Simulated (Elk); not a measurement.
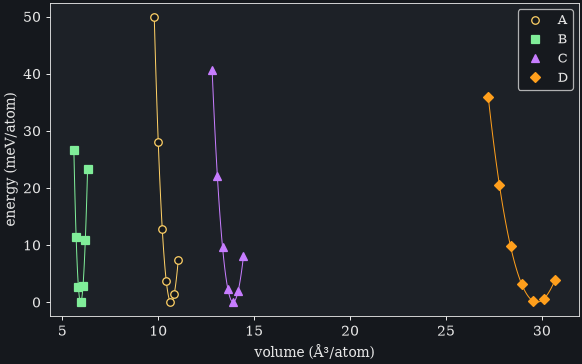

The plot gives the computed energy against volume, with one curve for each compound, for AlN, BAs, BN and CdSe (all in space group F-43m (No. 216)). The labels are replaced by letters.

Calculation (Elk 11.2.3 (patched build)): all-electron LAPW DFT, no spin polarisation; energies at scaled volumes of the given cell, shape and fractions fixed, counted from the fit's minimum, third-order Birch-Murnaghan fit. Level: PBE.

- occupations: Fermi–Dirac
- smearing width: 0.05 eV
- potentials: APW+lo converged

Question: Which letter stands for which compound?

Answer: A: AlN; B: BN; C: BAs; D: CdSe.

Run times: 4 timed runs behind this (PBE single point; inputs of 2 atoms) took 7 to 28 min of wall time each, on 2 to 4 threads of various AMD EPYC, Arm Neoverse and Intel Xeon processors. The hosts were shared, so the times are rough.
